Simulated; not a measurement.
Cell and atoms:

```cif
data_structure
_symmetry_space_group_name_H-M 'P 1'
_symmetry_Int_Tables_number 1
_cell_length_a 3.9450
_cell_length_b 3.9450
_cell_length_c 12.1710
_cell_angle_alpha 90.000
_cell_angle_beta 90.000
_cell_angle_gamma 90.000
_cell_volume 189.42
loop_
_atom_site_label
_atom_site_type_symbol
_atom_site_fract_x
_atom_site_fract_y
_atom_site_fract_z
_atom_site_occupancy
Cu1 Cu 0.00000 0.00000 0.00000 1
Nd1 Nd 0.00000 0.00000 0.35130 1
Nd2 Nd 0.50000 0.50000 0.14870 1
O1 O 0.00000 0.50000 0.00000 1
O2 O 0.50000 0.00000 0.00000 1
O3 O 0.00000 0.50000 0.25000 1
O4 O 0.50000 0.00000 0.25000 1
Cu2 Cu 0.50000 0.50000 0.50000 1
Nd3 Nd 0.50000 0.50000 0.85130 1
Nd4 Nd 0.00000 0.00000 0.64870 1
O5 O 0.50000 0.00000 0.50000 1
O6 O 0.00000 0.50000 0.50000 1
O7 O 0.50000 0.00000 0.75000 1
O8 O 0.00000 0.50000 0.75000 1
```

> What would you see if this were drawn?

It has the composition Nd$_{2}$CuO$_{4}$. The space group is I4/mmm (No. 139); the lattice is body-centred tetragonal. Counting shared atoms by their share gives 4 Nd, 2 Cu, 8 O, or 14 atoms. The polyhedra are CuO4 squares; they share corners. Cu bonds to four O in a square planar arrangement at 1.97 Å. Nd is linked to eight O in a distorted cubic arrangement at 2.33 to 2.68 Å. O takes two kinds of site: 4c with four Nd and two Cu in a distorted octahedral arrangement (2.68 Å to Nd, 1.97 Å to Cu); 4d with four Nd in a distorted tetrahedral arrangement at 2.33 Å. The bonds build a three-dimensional framework.

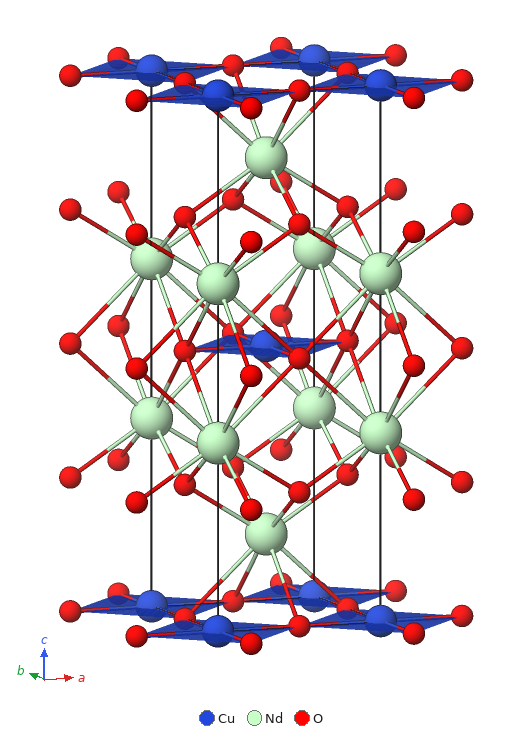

Structure drawing (polyhedral), viewed slightly off an axis. The frame is the conventional unit cell; atoms at its boundary are shown with their periodic copies. A few atoms beyond the faces are included.

The cell started as a structure as deposited in the Crystallography Open Database. Earlier steps of the study may have refined or changed the cell and positions. A calculation with the program used it as input.

Run time: the run behind this (7 atoms in its input) needed 2.4 min (wall time) on 2 threads of Arm Neoverse V1, with a peak memory of 0.78 GiB. Command: `dft run input.yaml --threads 2 --pin off --max-ram 5120MiB --backend cpu --events-out ev --progress --plain --runs-dir out`. The host was shared, so the time is rough. The program was a development build.
